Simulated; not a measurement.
Run report: Ge₂₄H₁₉C₂N, single-point calculation (part 1 of 2)

Ge₂₄H₁₉C₂N (slab, 46 atoms in the cell), computed with DFT PBE+D3(BJ), scalar-relativistic, plane waves, PAW, no spin polarisation.

The structure derives from an entry of the Crystallography Open Database. It belongs to a series of runs on one base structure; here: the whole at its places in the relaxed adsorbed structure.

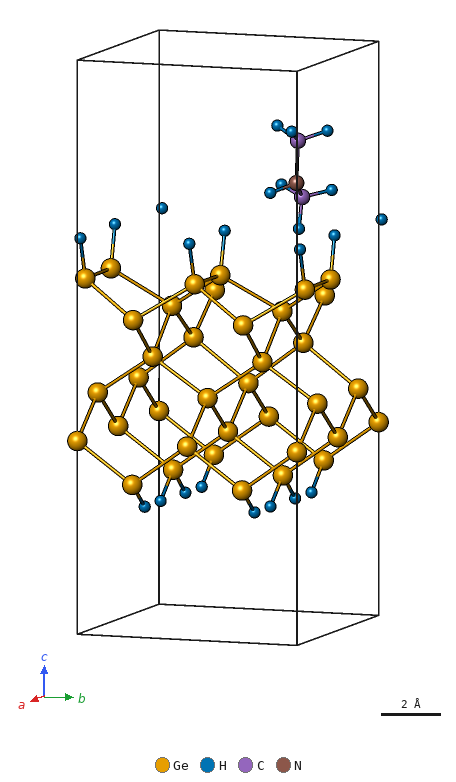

*The structure as given in the input (ball-and-stick view of the cell of the calculation, with the vacuum cut short, seen slightly off an axis). An atom can appear more than once, as a periodic image.*

**Results in brief**

```json
{"quantity": "outcome", "value": "converged"}
{"quantity": "electrons treated", "value": "368"}
{"quantity": "free energy", "value": "−104270.4113 eV"}
{"quantity": "vacuum level above the Fermi level, top face", "value": "4.00 eV"}
{"quantity": "vacuum level above the Fermi level, bottom face", "value": "4.27 eV"}
{"quantity": "Fermi energy", "value": "−0.437 eV"}
{"quantity": "gap on the k-point mesh", "value": "0.91 eV"}
{"quantity": "work function (upper face)", "value": "4.00 eV"}
{"quantity": "largest force (length of the vector)", "value": "0.504 eV/Å"}
{"quantity": "hardware", "value": "8 threads of Intel Xeon @ 2.50GHz (Skylake/Cascade Lake), 189 GiB of memory available, shared host"}
{"quantity": "wall time", "value": "86 s (CPU time 11 min)"}
{"quantity": "peak memory", "value": "8.8 GiB"}
```

**Input**
```yaml
crystal:
  lattice:
    - [8.0601468097, 0.0, 0.0]
    - [0.0, 8.0601468097, 0.0]
    - [0.0, 0.0, 31.018476495]
  atoms:
    - { symbol: Ge, position: [0.5, 0.25, 0.2863888532] }
    - { symbol: Ge, position: [0.5, 0.75, 0.2863888532] }
    - { symbol: Ge, position: [0.0, 0.25, 0.2863888532] }
    - { symbol: Ge, position: [0.0, 0.75, 0.2863888532] }
    - { symbol: Ge, position: [0.5, 0.5, 0.332324253] }
    - { symbol: Ge, position: [0.5, 0.0, 0.332324253] }
    - { symbol: Ge, position: [0.0, 0.5, 0.332324253] }
    - { symbol: Ge, position: [0.0, 0.0, 0.332324253] }
    - { symbol: Ge, position: [0.75, 0.5, 0.3782596526] }
    - { symbol: Ge, position: [0.75, 0.0, 0.3782596526] }
    - { symbol: Ge, position: [0.25, 0.5, 0.3782596526] }
    - { symbol: Ge, position: [0.25, 0.0, 0.3782596526] }
    - { symbol: Ge, position: [0.7501804255, 0.7499903398, 0.421673811] }
    - { symbol: Ge, position: [0.7496604901, 0.2499931447, 0.4215354011] }
    - { symbol: Ge, position: [0.2501597167, 0.7500322432, 0.4264815864] }
    - { symbol: Ge, position: [0.2497746132, 0.2500187944, 0.4263087325] }
    - { symbol: Ge, position: [-0.0105519746, 0.7506678872, 0.4707675676] }
    - { symbol: Ge, position: [-0.0108801119, 0.2497408372, 0.4704285804] }
    - { symbol: Ge, position: [0.5108923276, 0.7516892902, 0.470654095] }
    - { symbol: Ge, position: [0.5102308697, 0.2488603185, 0.4704270299] }
    - { symbol: Ge, position: [0.9048338735, 0.0007548729, 0.5111791399] }
    - { symbol: Ge, position: [0.9068540377, 0.499757284, 0.5110120017] }
    - { symbol: Ge, position: [0.5913350678, 0.0008766832, 0.5119319453] }
    - { symbol: Ge, position: [0.5933257459, 0.4996171673, 0.5105847005] }
    - { symbol: H, position: [0.3501389474, 0.2500135409, 0.2557176476] }
    - { symbol: H, position: [0.3503035859, 0.7500467714, 0.2556618653] }
    - { symbol: H, position: [0.8471855928, 0.2500194545, 0.256774953] }
    - { symbol: H, position: [0.8473141019, 0.749999402, 0.2567302771] }
    - { symbol: H, position: [0.6525906338, 0.2500428686, 0.2566962759] }
    - { symbol: H, position: [0.6527156054, 0.7499808806, 0.2567409367] }
    - { symbol: H, position: [0.1495729168, 0.2499533481, 0.2556221942] }
    - { symbol: H, position: [0.1496895931, 0.7500094069, 0.2556604931] }
    - { symbol: H, position: [0.9702596701, 0.0027127077, 0.5583415088] }
    - { symbol: H, position: [0.970041264, 0.4986525291, 0.5584020303] }
    - { symbol: H, position: [0.5264056935, -0.0050614338, 0.5590721095] }
    - { symbol: H, position: [0.5301811668, 0.4962000651, 0.5581200368] }
    - { symbol: C, position: [0.4011926531, 0.7816952089, 0.6581370811] }
    - { symbol: "N", position: [0.4152780389, 0.7800733049, 0.6112892252] }
    - { symbol: C, position: [0.257828512, 0.7472686496, 0.5898969363] }
    - { symbol: H, position: [0.3454665707, 0.6671819681, 0.6717619094] }
    - { symbol: H, position: [0.3227357767, 0.88678258, 0.6680320421] }
    - { symbol: H, position: [0.5242512773, 0.7991825086, 0.6726531184] }
    - { symbol: H, position: [0.4998584116, 0.6925880559, 0.6020177738] }
    - { symbol: H, position: [0.196357275, 0.6308856624, 0.6004088363] }
    - { symbol: H, position: [0.2767084664, 0.740149568, 0.5548450109] }
    - { symbol: H, position: [0.1713819119, 0.850160725, 0.5961301266] }
basis:
  ecutwfc: 420
kpoints:
  mp_grid: { grid: [3, 3, 1] }
hamiltonian:
  xc: pbe
  dispersion: d3bj
scf:
  occupations: { method: gaussian, width: 0.1 }
output:
  forces: true
  eigenvalues: true
  write_density: true
  volumetric_format: npy
efield:
  axis: 3
  dipole_correction: true
  ramp_width: 0.04
```

Launched with:
```bash
dft run input.yaml --threads 8 --pin off --max-ram 20480MiB --backend cpu --events-out ev --progress --plain --runs-dir out
```

**Output**
```
Engine: dft, x86_64-unknown-linux-gnu
Pseudopotentials: kind: paw
Pseudopotential: Ge, paw, valence charge 14, recommended cutoff 420 eV (normal), Ge.paw
Pseudopotential: H, paw, valence charge 1, recommended cutoff 420 eV (normal), H.paw
Pseudopotential: C, paw, valence charge 4, recommended cutoff 420 eV (normal), C.paw
Pseudopotential: N, paw, valence charge 5, recommended cutoff 420 eV (normal), N.paw
Functional definition: PBE
  parameter kappa = 0.804
  parameter beta = 0.06672455060314922
  exchange = pbe_x(kappa = kappa, mu = beta*pi^2/3)
  correlation = pbe_c(beta = beta)
Crystal: 46 atoms, lattice volume = 2015.145 Å³
Basis set: ecut = 420 eV, 39343 PW (Γ), exchange–correlation on 108×108×432 points (8 copies of the dense FFT grid, shifted against one another)
Bands: 230, of which v1, the nominal top of the filled ones, is band 184 counted from 1 (183 counted from 0)
Symmetry: 1 space group operations
Space group: P1 (ITA 1), of the structure as read, at distance tolerance 1.3e-4 Å
k-points: 5 of 9 (time reversal used)
Non-local potential: Ge, projectors of the file, l = 0: 2, l = 1: 2, l = 2: 3, l = 3: 1
Non-local potential: H, projectors of the file, l = 0: 2, l = 1: 1
Non-local potential: C, projectors of the file, l = 0: 2, l = 1: 2, l = 2: 1
Non-local potential: N, projectors of the file, l = 0: 2, l = 1: 2, l = 2: 1
PAW form: soft (Blöchl's): semilocal exchange-correlation on the pseudo side does not see the compensation charge
PAW one-centre angular grid: Ge, 590 points (default); XC on 64 Gauss nodes
PAW one-centre angular grid: H, 110 points (default); XC on 64 Gauss nodes
PAW one-centre angular grid: C, 110 points (default); XC on 64 Gauss nodes
PAW one-centre angular grid: N, 110 points (default); XC on 64 Gauss nodes
Initial density: superposition of atomic densities (neutral atoms: chi_scale 0, normalization atom), corrected by the library's trained network
Initial wavefunctions: pseudopotential atomic-orbital guess
Functional: x = pbe(κ = 0.804, μ = 0.2195149727645171), c = pbe(β = 0.06672455060314922)
SCF iter   1: F=—  HF=-104270.438132 eV  |F-HF|=—  |Δ(HF+E_count)|=         —  Δρ=1.86e-3  dr2=1.61e-1  ethr=1.77e-3  p=0.101 e·Å  D=9.07e-3 V/Å  ΔV_dip=-0.28 eV  dr2_dipole=8.20e-6  V_vac-E_F(+/−)=4.10/4.38 eV  ⟨swp⟩=6.6  Hψ=4594  notcnv=0  defer=29
efield: sawtooth ramp at fractional position 0.9441 (placed from the atoms, in the widest stretch of the axis that holds none; the zero of the levels goes with the place), width 0.0400; the density the first Hamiltonian is built on has a dipole p = 0.101 e·Å; the dipole correction subtracts the counter field D = 9.07e-3 V/Å, which shifts the + side's vacuum level by -0.28 eV against the − side's; the planar-averaged density in the ramp window peaks in size at 8.9e-6 e/Å³
preconditioner: auto → Resta (q_TF=auto, 2.055 Å⁻¹)  ε∞=1.5  [insulator: Δε(μ)=0.928 eV  Ē_g=21.575 eV  σ=0.100 eV  W_gap=1.00  n_scr=304 (ndim 8)  ℏωp=15.9 eV  f_vac=0.630  D(μ)=0.00/eV (n_scr^D=0)  ε∞_Penn≈1.5  vacuum switching on, ρ_ref=3.4e-2 e/Å³]
SCF iter   2: F=—  HF=-104270.413291 eV  |F-HF|=—  |Δ(HF+E_count)|=   2.48e-2  Δρ=1.10e-3  dr2=6.08e-2  ethr=4.36e-5  p=0.096 e·Å  D=8.64e-3 V/Å  ΔV_dip=-0.27 eV  dr2_dipole=2.46e-3  V_vac-E_F(+/−)=4.15/4.42 eV  ⟨swp⟩=3.0  Hψ=1709  notcnv=0  defer=120
SCF iter   3: F=—  HF=-104270.413408 eV  |F-HF|=—  |Δ(HF+E_count)|=   1.16e-4  Δρ=5.89e-4  dr2=5.01e-2  ethr=1.65e-5  p=0.040 e·Å  D=3.63e-3 V/Å  ΔV_dip=-0.11 eV  dr2_dipole=1.31e-2  V_vac-E_F(+/−)=4.09/4.20 eV  ⟨swp⟩=2.0  Hψ=1278  notcnv=0  defer=120
SCF iter   4: F=—  HF=-104270.412298 eV  |F-HF|=—  |Δ(HF+E_count)|=   1.11e-3  Δρ=3.82e-4  dr2=2.39e-2  ethr=1.36e-5  p=0.129 e·Å  D=1.16e-2 V/Å  ΔV_dip=-0.36 eV  dr2_dipole=6.54e-3  V_vac-E_F(+/−)=3.98/4.33 eV  ⟨swp⟩=2.0  Hψ=1344  notcnv=0  defer=127
SCF iter   5: F=—  HF=-104270.410624 eV  |F-HF|=—  |Δ(HF+E_count)|=   1.67e-3  Δρ=2.26e-4  dr2=3.61e-3  ethr=6.48e-6  p=0.108 e·Å  D=9.71e-3 V/Å  ΔV_dip=-0.30 eV  dr2_dipole=7.15e-4  V_vac-E_F(+/−)=4.01/4.31 eV  ⟨swp⟩=2.0  Hψ=1094  notcnv=0  defer=127
SCF iter   6: F=—  HF=-104270.410583 eV  |F-HF|=—  |Δ(HF+E_count)|=   4.18e-5  Δρ=1.08e-4  dr2=5.71e-4  ethr=9.80e-7  p=0.101 e·Å  D=9.08e-3 V/Å  ΔV_dip=-0.28 eV  dr2_dipole=1.12e-4  V_vac-E_F(+/−)=4.00/4.29 eV  ⟨swp⟩=2.0  Hψ=1268  notcnv=0  defer=127
SCF iter   7: F=—  HF=-104270.410757 eV  |F-HF|=—  |Δ(HF+E_count)|=   1.75e-4  Δρ=3.16e-5  dr2=4.66e-5  ethr=1.55e-7  p=0.099 e·Å  D=8.87e-3 V/Å  ΔV_dip=-0.28 eV  dr2_dipole=6.20e-6  V_vac-E_F(+/−)=4.00/4.27 eV  ⟨swp⟩=2.6  Hψ=1271  notcnv=0  defer=127
SCF iter   8: F=—  HF=-104270.411317 eV  |F-HF|=—  |Δ(HF+E_count)|=   5.59e-4  Δρ=1.08e-5  dr2=1.89e-6  ethr=1.27e-8  p=0.098 e·Å  D=8.78e-3 V/Å  ΔV_dip=-0.27 eV  dr2_dipole=5.76e-8  V_vac-E_F(+/−)=4.00/4.27 eV  ⟨swp⟩=2.0  Hψ=1337  notcnv=0  defer=132
SCF iter   9: F=—  HF=-104270.411319 eV  |F-HF|=—  |Δ(HF+E_count)|=   2.34e-6  Δρ=4.77e-6  dr2=6.65e-7  ethr=5.13e-10  p=0.098 e·Å  D=8.78e-3 V/Å  ΔV_dip=-0.27 eV  dr2_dipole=3.33e-10  V_vac-E_F(+/−)=4.00/4.27 eV  ⟨swp⟩=2.0  Hψ=1868  notcnv=0  defer=132
SCF iter  10: F=-104270.411319 eV  HF=-104270.411319 eV  |F-HF|=1.22e-7  |Δ(HF+E_count)|=   2.14e-7  Δρ=1.31e-6  dr2=4.55e-8  ethr=2.72e-11  p=0.098 e·Å  D=8.78e-3 V/Å  ΔV_dip=-0.27 eV  dr2_dipole=1.08e-13  V_vac-E_F(+/−)=4.00/4.27 eV  ⟨swp⟩=12.8  Hψ=6550  notcnv=0
SCF 1 converged in 10 iterations: F = -104270.411319 eV  dr2 = 4.55e-8
  greatest PAW one-centre occupation: 0.998 electrons in one spin orbital (limit 2), on the Ge atom at site 0 (counted from 0), in its partial waves of l = 2
```

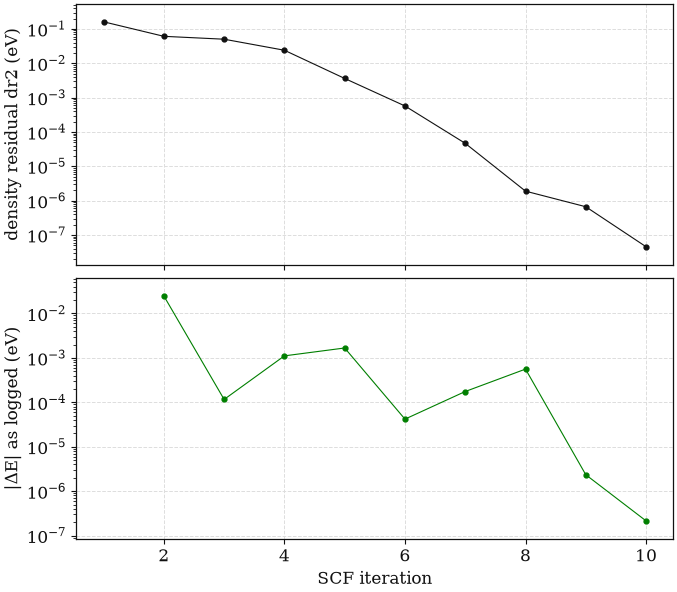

*Convergence of the self-consistent field: density residual dr2 and size of the energy change against the SCF iteration.*

The residual falls at every step.

```
SCF converged after 10 iterations
Free energy (F): -104270.411319 eV
Harris-Foulkes:  -104270.411319 eV  (|F-HF|=1.22e-7)
Internal energy: -104270.411319 eV  (E = F + TS)
E sigma→0 (E₀):  -104270.411319 eV
Fermi energy:    -0.437431 eV
Dipole field:    D = 0.008785 V/Å  (p = 0.097831 e·Å, saw-weighted, corrected)
Work function:   Φ+ = 3.9972 eV   Φ− = 4.2696 eV
Levels:          The Fermi level and band energies are counted from a zero that moves with the ramp; work functions are not
--- Per-component energies (eV) ---
  E_band       = -6782.066891
  E_kinetic    = 3240.307753
  E_local      = -516099.053932  (includes V_loc(G=0)·N_el)
  E_nonlocal   = 10181.978091
  E_hartree    = 252708.820378
  E_xc         = -2133.196051
  E_vxc        = -1956.157446  (∫ρ·V_xc dr)
  E_paw        = -48822.114062  (= ΣΔE_a)
  E_vpaw       = -7572.090716  (= ΣTr[D̂ρ^β])
  E_aug_tail   = -0.017490  (compensation charges beyond the density's cutoff)
  E_efield     = 0.000430  (sawtooth field / dipole correction)
  E_vefield    = 5.328723  (∫n·V_field dr)
  E_ewald      = 196659.005417
  E_disp       = -6.141852  (pairwise vdW)
  E_smearing   = -0.000000  (= −TS)
  E_closure    = 0.000000  (closes the sum)
  Σ components = -104270.411319   (vs F -104270.411319, Δ=0.00e0)
--- Forces (eV/Å), atoms counted from 1 ---
  atom   1  Ge    -0.12814606    -0.00021897     0.23627697
  atom   2  Ge    -0.12828715     0.00041713     0.23389120
  atom   3  Ge     0.12392320    -0.00095487     0.23565460
  atom   4  Ge     0.12586484     0.00074791     0.23394549
  atom   5  Ge     0.10436831     0.00693828    -0.17829436
  atom   6  Ge     0.10406117    -0.00480398    -0.17846584
  atom   7  Ge    -0.10048744     0.00350804    -0.17929224
  atom   8  Ge    -0.10083531    -0.00402686    -0.18023200
  atom   9  Ge     0.00092500     0.00962173    -0.50257251
  atom  10  Ge     0.00119273    -0.01201325    -0.50427628
  atom  11  Ge    -0.00663645     0.00996750     0.39447297
  atom  12  Ge    -0.00484372    -0.00805778     0.39176458
  atom  13  Ge     0.00292303     0.00081035     0.00051874
  atom  14  Ge     0.00204621    -0.00205329     0.00071878
  atom  15  Ge    -0.00056374     0.00018775     0.00022467
  atom  16  Ge    -0.00013189    -0.00054599     0.00004387
  atom  17  Ge     0.00037040    -0.00007609     0.00065981
  atom  18  Ge     0.00035072     0.00015791     0.00044403
  atom  19  Ge    -0.00073229     0.00019139     0.00118754
  atom  20  Ge    -0.00023606     0.00078160    -0.00061318
  atom  21  Ge    -0.00071857     0.00013818     0.00098975
  atom  22  Ge     0.00013018    -0.00008958     0.00034118
  atom  23  Ge     0.00101289     0.00092397    -0.00344809
  atom  24  Ge    -0.00010642    -0.00022188    -0.00221666
  atom  25  H      0.00034963     0.00011796    -0.00005594
  atom  26  H      0.00027081    -0.00012716    -0.00003925
  atom  27  H     -0.00012838     0.00010819    -0.00015651
  atom  28  H     -0.00011514    -0.00005176    -0.00008762
  atom  29  H     -0.00004672     0.00009914     0.00028091
  atom  30  H     -0.00005139    -0.00008999     0.00025853
  atom  31  H      0.00047944     0.00018557     0.00025570
  atom  32  H      0.00041144    -0.00014841     0.00018936
  atom  33  H      0.00107014    -0.00015210     0.00022179
  atom  34  H     -0.00003608    -0.00005254     0.00003049
  atom  35  H      0.00036860    -0.00074534    -0.00035304
  atom  36  H      0.00014007    -0.00029008     0.00007452
  atom  37  C      0.00092559     0.01299452    -0.02401260
  atom  38  N     -0.01700097    -0.03372970     0.00894540
  atom  39  C      0.02308731     0.01173702     0.02824493
  atom  40  H     -0.00033724     0.01030453     0.00010545
  atom  41  H      0.01453081    -0.02367507    -0.00589797
  atom  42  H     -0.02139659    -0.00257000    -0.01664314
  atom  43  H     -0.02334121     0.02440231     0.00772080
  atom  44  H      0.00743177     0.01221031    -0.00327008
  atom  45  H      0.00123283     0.00375977     0.00360806
  atom  46  H      0.01669109    -0.01564277    -0.00107315
  max |Σ_I F_I| component: 6.96e-5 eV/Å
--- Band table (eV; the first three rows and the last of 5) ---
```
